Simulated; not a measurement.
## Field-gradient calculation of Hg$_{8}$TeF$_{15}$ (charge −1) (part 1 of 2)

Hg$_{8}$TeF$_{15}$ (defect cell, 24 atoms in the cell, total charge −1), computed with DFT, PBE, plane-wave PAW, default files, scalar-relativistic, no spin polarisation.

The structure derives from an entry of the Crystallography Open Database. It belongs to a series of runs on one base structure; here: Te on a F site, charge -1, host positions. Figures and captions count atoms from 1; the log counts them from 0 in places.

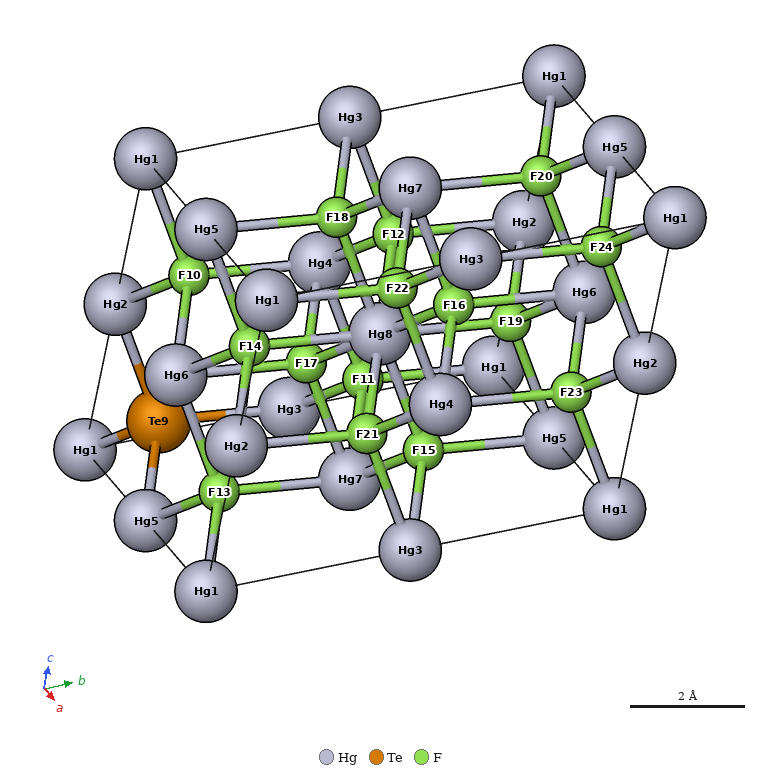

Figure 1. The input geometry (ball-and-stick view of the cell of the calculation, seen slightly off an axis; atoms are numbered from 1 in the order of the input).

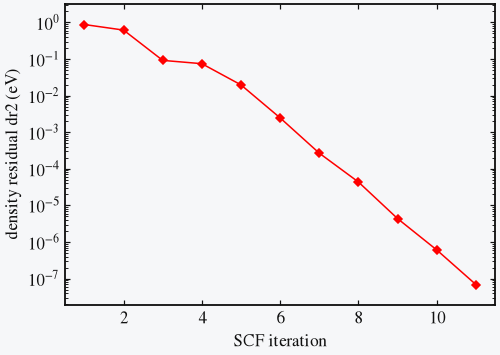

Figure 2. Convergence of the self-consistent field: density residual dr2 against the SCF iteration. The residual falls at every step.

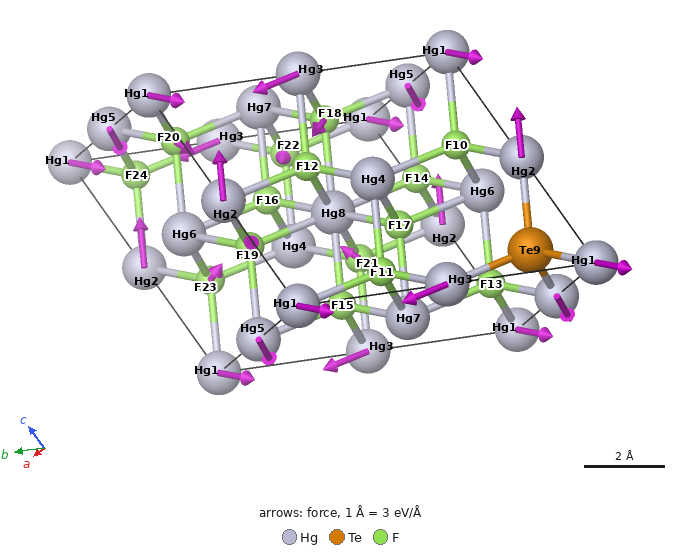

Figure 3. Forces on the atoms as pink arrows (ball-and-stick view of the cell of the calculation, seen at an oblique angle; atoms are numbered from 1 in the order of the input); the smallest are left out. The largest act on Hg1, Hg2, Hg3, Hg5 (3.95 eV/Å); F18, F19, F20, F21, F22, F23 (1.78 eV/Å). The geometry is not a stationary point of this energy.

These pictures come from the run below.

The input
```yaml
crystal:
  lattice:
    - [0.0, 5.54, 5.54]
    - [5.54, 0.0, 5.54]
    - [5.54, 5.54, 0.0]
  atoms:
    - { symbol: Hg, position: [0.0, 0.0, 0.0] }
    - { symbol: Hg, position: [0.0, 0.0, 0.5] }
    - { symbol: Hg, position: [0.0, 0.5, 0.0] }
    - { symbol: Hg, position: [0.0, 0.5, 0.5] }
    - { symbol: Hg, position: [0.5, 0.0, 0.0] }
    - { symbol: Hg, position: [0.5, 0.0, 0.5] }
    - { symbol: Hg, position: [0.5, 0.5, 0.0] }
    - { symbol: Hg, position: [0.5, 0.5, 0.5] }
    - { symbol: Te, position: [0.125, 0.125, 0.125] }
    - { symbol: F, position: [0.125, 0.125, 0.625] }
    - { symbol: F, position: [0.125, 0.625, 0.125] }
    - { symbol: F, position: [0.125, 0.625, 0.625] }
    - { symbol: F, position: [0.625, 0.125, 0.125] }
    - { symbol: F, position: [0.625, 0.125, 0.625] }
    - { symbol: F, position: [0.625, 0.625, 0.125] }
    - { symbol: F, position: [0.625, 0.625, 0.625] }
    - { symbol: F, position: [0.375, 0.375, 0.375] }
    - { symbol: F, position: [0.375, 0.375, 0.875] }
    - { symbol: F, position: [0.375, 0.875, 0.375] }
    - { symbol: F, position: [0.375, 0.875, 0.875] }
    - { symbol: F, position: [0.875, 0.375, 0.375] }
    - { symbol: F, position: [0.875, 0.375, 0.875] }
    - { symbol: F, position: [0.875, 0.875, 0.375] }
    - { symbol: F, position: [0.875, 0.875, 0.875] }
total_charge: -1
kpoints:
  mp_grid: { grid: [3, 3, 3] }
scf:
  occupations: { method: fermi_dirac, width: 0.01 }
hamiltonian:
  xc: pbe
  pseudopotentials: { kind: paw }
output:
  forces: true
  stress: true
  populations: true
  efg: { quadrupole_moments_barn: { Hg: 0.387 }, contact_densities: true }
```

Command:
```bash
dft run input.yaml --threads 1 --pin off --max-ram 3072MiB --backend cpu --events-out ev --progress --plain --runs-dir out
```

The program's output
```
Te, Hg: output.efg is read without spin–orbit coupling, which moves field gradients at and beside such atoms by some per cent and up to a factor of two; PAW files take it under magnetization.noncollinear and magnetization.spin_orbit
Engine: dft, aarch64-unknown-linux-gnu
Pseudopotentials: kind: paw
Pseudopotential: Hg, paw, valence charge 20, recommended cutoff 420 eV (normal), Hg.paw
Pseudopotential: Te, paw, valence charge 16, recommended cutoff 420 eV (normal), Te.paw
Pseudopotential: F, paw, valence charge 7, recommended cutoff 420 eV (normal), F.paw
Functional definition: PBE
  parameter kappa = 0.804
  parameter beta = 0.06672455060314922
  exchange = pbe_x(kappa = kappa, mu = beta*pi^2/3)
  correlation = pbe_c(beta = beta)
Crystal: 24 atoms, lattice volume = 340.063 Å³
Basis set: ecut = 420 eV, 6615 PW (Γ), exchange–correlation on 108×108×108 points (8 copies of the dense FFT grid, shifted against one another)
Bands: 170, of which v1, the nominal top of the filled ones, is band 141 counted from 1 (140 counted from 0)
Symmetry: 24 space group operations
Space group: F-43m (ITA 216), of the structure as read, at distance tolerance 7.0e-5 Å
k-points: 4 of 27 (time reversal used)
Non-local potential: Hg, projectors of the file, l = 0: 3, l = 1: 2, l = 2: 2, l = 3: 1
Non-local potential: Te, projectors of the file, l = 0: 2, l = 1: 2, l = 2: 2, l = 3: 2
Non-local potential: F, projectors of the file, l = 0: 2, l = 1: 2, l = 2: 1
PAW form: soft (Blöchl's): semilocal exchange-correlation on the pseudo side does not see the compensation charge
PAW one-centre angular grid: Hg, 590 points (default); XC on 64 Gauss nodes
PAW one-centre angular grid: Te, 590 points (default); XC on 64 Gauss nodes
PAW one-centre angular grid: F, 110 points (default); XC on 64 Gauss nodes
Initial density: superposition of atomic densities (neutral atoms scaled as one to the charged cell's electrons: chi_scale 0, normalization atom), corrected by the library's trained network
Initial wavefunctions: pseudopotential atomic-orbital guess
Functional: x = pbe(κ = 0.804, μ = 0.2195149727645171), c = pbe(β = 0.06672455060314922)
SCF iter   1: F=—  HF=-129588.282590 eV  |F-HF|=—  |Δ(HF+E_count)|=         —  Δρ=1.50e-2  dr2=8.75e-1  ethr=1.77e-3  ⟨swp⟩=6.0  Hψ=2672  notcnv=0  defer=16
preconditioner: auto → LDOS  [insulator: Δε(μ)=1.092 eV  Ē_g=14.473 eV  σ=0.010 eV  W_gap=0.67  n_scr=112 (ndim 8)  ℏωp=29.0 eV  f_vac=0.126  D(μ)=5.04/eV (n_scr^D=26)  ε∞_Penn≈5.0  β→1.0]
SCF iter   2: F=—  HF=-129588.222394 eV  |F-HF|=—  |Δ(HF+E_count)|=   6.02e-2  Δρ=1.45e-2  dr2=6.17e-1  ethr=3.10e-4  ⟨swp⟩=3.0  Hψ=1407  notcnv=0  defer=84
SCF iter   3: F=—  HF=-129588.022003 eV  |F-HF|=—  |Δ(HF+E_count)|=   2.00e-1  Δρ=4.77e-3  dr2=9.17e-2  ethr=2.19e-4  ⟨swp⟩=3.0  Hψ=1125  notcnv=0  defer=84
SCF iter   4: F=—  HF=-129588.017348 eV  |F-HF|=—  |Δ(HF+E_count)|=   4.66e-3  Δρ=4.63e-3  dr2=7.45e-2  ethr=3.25e-5  ⟨swp⟩=2.5  Hψ=1232  notcnv=0  defer=84
SCF iter   5: F=—  HF=-129588.004255 eV  |F-HF|=—  |Δ(HF+E_count)|=   1.31e-2  Δρ=1.88e-3  dr2=1.96e-2  ethr=2.64e-5  ⟨swp⟩=2.0  Hψ=1040  notcnv=0  defer=84
SCF iter   6: F=—  HF=-129588.000275 eV  |F-HF|=—  |Δ(HF+E_count)|=   3.98e-3  Δρ=7.64e-4  dr2=2.46e-3  ethr=6.94e-6  ⟨swp⟩=2.0  Hψ=994  notcnv=0  defer=84
SCF iter   7: F=—  HF=-129587.999665 eV  |F-HF|=—  |Δ(HF+E_count)|=   6.10e-4  Δρ=2.23e-4  dr2=2.67e-4  ethr=8.74e-7  ⟨swp⟩=2.0  Hψ=1042  notcnv=0  defer=84
SCF iter   8: F=—  HF=-129587.999628 eV  |F-HF|=—  |Δ(HF+E_count)|=   3.67e-5  Δρ=1.13e-4  dr2=4.35e-5  ethr=9.46e-8  ⟨swp⟩=2.0  Hψ=953  notcnv=0  defer=84
SCF iter   9: F=—  HF=-129587.998543 eV  |F-HF|=—  |Δ(HF+E_count)|=   1.09e-3  Δρ=3.31e-5  dr2=4.35e-6  ethr=1.54e-8  ⟨swp⟩=2.0  Hψ=1013  notcnv=0  defer=84
SCF iter  10: F=—  HF=-129587.998542 eV  |F-HF|=—  |Δ(HF+E_count)|=   6.75e-7  Δρ=1.47e-5  dr2=6.06e-7  ethr=1.54e-9  ⟨swp⟩=2.0  Hψ=989  notcnv=0  defer=84
SCF iter  11: F=-129587.998542 eV  HF=-129587.998542 eV  |F-HF|=2.83e-8  |Δ(HF+E_count)|=   6.17e-8  Δρ=5.45e-6  dr2=6.87e-8  ethr=3.55e-11  ⟨swp⟩=9.8  Hψ=3710  notcnv=0
SCF 1 converged in 11 iterations: F = -129587.998542 eV  dr2 = 6.87e-8
  greatest PAW one-centre occupation: 1.000 electrons in one spin orbital (limit 2), on the Hg atom at site 2 (counted from 0), in its partial waves of l = 1
SCF converged after 11 iterations
Free energy (F): -129587.998542 eV
Harris-Foulkes:  -129587.998542 eV  (|F-HF|=2.83e-8)
Internal energy: -129587.996924 eV  (E = F + TS)
E sigma→0 (E₀):  -129587.997733 eV
Entropy (-TS):   -0.001618 eV (-0.067 meV/atom)
Fermi energy:    9.904652 eV
--- Per-component energies (eV) ---
  E_band       = -3843.637724
  E_kinetic    = 8136.671327
  E_local      = -30751.235747  (includes V_loc(G=0)·N_el)
  E_nonlocal   = 1410.149514
  E_hartree    = 13002.404952
  E_xc         = -3087.395369
  E_vxc        = -3740.921129  (∫ρ·V_xc dr)
  E_paw        = -87234.777777  (= ΣΔE_a)
  E_vpaw       = -4903.157861  (= ΣTr[D̂ρ^β])
  E_aug_tail   = 0.038495  (compensation charges beyond the density's cutoff)
  E_ewald      = -31063.852319
  E_smearing   = -0.001618  (= −TS)
  E_closure    = 0.000000  (closes the sum)
  E_deformation_potential = -15.775180  (in the stress; not in F)
  Σ components = -129587.998542   (vs F -129587.998542, Δ=0.00e0)
--- Forces (eV/Å), atoms counted from 1 ---
  atom   1  Hg    -2.28268324    -2.28268324    -2.28268324
  atom   2  Hg     2.28268324     2.28268324    -2.28268324
  atom   3  Hg     2.28268324    -2.28268324     2.28268324
  atom   4  Hg     0.09476593    -0.09476593    -0.09476593
  atom   5  Hg    -2.28268324     2.28268324     2.28268324
  atom   6  Hg    -0.09476593     0.09476593    -0.09476593
  atom   7  Hg    -0.09476593    -0.09476593     0.09476593
  atom   8  Hg     0.09476593     0.09476593     0.09476593
  atom   9  Te    -0.00000000    -0.00000000     0.00000000
  atom  10  F     -0.00000000     0.00000000     0.10056605
  atom  11  F     -0.00000000     0.10056605    -0.00000000
  atom  12  F     -0.10056605     0.00000000     0.00000000
  atom  13  F      0.10056605     0.00000000     0.00000000
  atom  14  F     -0.00000000    -0.10056605    -0.00000000
  atom  15  F     -0.00000000    -0.00000000    -0.10056605
  atom  16  F      0.00000000    -0.00000000    -0.00000000
  atom  17  F     -0.00000000     0.00000000     0.00000000
  atom  18  F     -0.00000000     0.00000000     1.78021460
  atom  19  F     -0.00000000     1.78021460     0.00000000
  atom  20  F     -1.78021460    -0.00000000    -0.00000000
  atom  21  F      1.78021460     0.00000000     0.00000000
  atom  22  F     -0.00000000    -1.78021460    -0.00000000
  atom  23  F      0.00000000    -0.00000000    -1.78021460
  atom  24  F      0.00000000     0.00000000    -0.00000000
  max |Σ_I F_I| component: 1.11e-15 eV/Å
--- Stress (GPa, compression-positive) ---
       18.741926      -0.000000      -0.000000
       -0.000000      18.741926       0.000000
       -0.000000       0.000000      18.741926
  P = ⅓ Tr σ = 18.7419 GPa (187.419 kbar)
--- PAW observables at the nuclei: V_zz in 10²¹ V/m², potentials from the cell's mean, atoms counted from 1 ---
  atom   1  Hg V_zz =    -8.688098   η = 0.0000   by run symmetry: allowed   C_q = -81.2999 MHz
            electrostatic potential = -16791.263021 V   contact ρ = 14129012.058007 e/Å³
  atom   2  Hg V_zz =    -8.688098   η = 0.0000   by run symmetry: allowed   C_q = -81.2999 MHz
            electrostatic potential = -16791.263021 V   contact ρ = 14129012.058007 e/Å³
  atom   3  Hg V_zz =    -8.688098   η = 0.0000   by run symmetry: allowed   C_q = -81.2999 MHz
            electrostatic potential = -16791.263021 V   contact ρ = 14129012.058007 e/Å³
  atom   4  Hg V_zz =    +0.308950   η = 0.0000   by run symmetry: allowed   C_q = +2.8910 MHz
            electrostatic potential = -16791.617971 V   contact ρ = 14128628.297917 e/Å³
  atom   5  Hg V_zz =    -8.688098   η = 0.0000   by run symmetry: allowed   C_q = -81.2999 MHz
            electrostatic potential = -16791.263021 V   contact ρ = 14129012.058007 e/Å³
  atom   6  Hg V_zz =    +0.308950   η = 0.0000   by run symmetry: allowed   C_q = +2.8910 MHz
            electrostatic potential = -16791.617971 V   contact ρ = 14128628.297917 e/Å³
  atom   7  Hg V_zz =    +0.308950   η = 0.0000   by run symmetry: allowed   C_q = +2.8910 MHz
            electrostatic potential = -16791.617971 V   contact ρ = 14128628.297917 e/Å³
  atom   8  Hg V_zz =    +0.308950   η = 0.0000   by run symmetry: allowed   C_q = +2.8910 MHz
            electrostatic potential = -16791.617971 V   contact ρ = 14128628.297917 e/Å³
  atom   9  Te V_zz =    -0.000000   η = 0.0000   by run symmetry: forbidden
            electrostatic potential = -8649.158768 V   contact ρ = 1468725.645692 e/Å³
  atom  10  F  V_zz =    -2.027577   η = 0.6124   by run symmetry: allowed
            electrostatic potential = -743.219975 V   contact ρ = 3129.631606 e/Å³
  atom  11  F  V_zz =    -2.027577   η = 0.6124   by run symmetry: allowed
            electrostatic potential = -743.219975 V   contact ρ = 3129.631606 e/Å³
  atom  12  F  V_zz =    -2.027577   η = 0.6124   by run symmetry: allowed
            electrostatic potential = -743.219975 V   contact ρ = 3129.631606 e/Å³
  atom  13  F  V_zz =    -2.027577   η = 0.6124   by run symmetry: allowed
            electrostatic potential = -743.219975 V   contact ρ = 3129.631606 e/Å³
  atom  14  F  V_zz =    -2.027577   η = 0.6124   by run symmetry: allowed
            electrostatic potential = -743.219975 V   contact ρ = 3129.631606 e/Å³
  atom  15  F  V_zz =    -2.027577   η = 0.6124   by run symmetry: allowed
            electrostatic potential = -743.219975 V   contact ρ = 3129.631606 e/Å³
  atom  16  F  V_zz =    -0.000000   η = 0.0000   by run symmetry: forbidden
            electrostatic potential = -743.197467 V   contact ρ = 3129.752625 e/Å³
  atom  17  F  V_zz =    +0.000000   η = 0.0000   by run symmetry: forbidden
            electrostatic potential = -743.040450 V   contact ρ = 3129.579747 e/Å³
  atom  18  F  V_zz =    +2.438283   η = 0.5062   by run symmetry: allowed
            electrostatic potential = -743.526655 V   contact ρ = 3130.129057 e/Å³
  atom  19  F  V_zz =    +2.438283   η = 0.5062   by run symmetry: allowed
            electrostatic potential = -743.526655 V   contact ρ = 3130.129057 e/Å³
  atom  20  F  V_zz =    +2.438283   η = 0.5062   by run symmetry: allowed
            electrostatic potential = -743.526655 V   contact ρ = 3130.129057 e/Å³
  atom  21  F  V_zz =    +2.438283   η = 0.5062   by run symmetry: allowed
            electrostatic potential = -743.526655 V   contact ρ = 3130.129057 e/Å³
  atom  22  F  V_zz =    +2.438283   η = 0.5062   by run symmetry: allowed
            electrostatic potential = -743.526655 V   contact ρ = 3130.129057 e/Å³
```

The run behind this (24 atoms in its input) took 40 s of wall time on one thread of Arm Neoverse V2. The machine was shared, and the program was a development build.
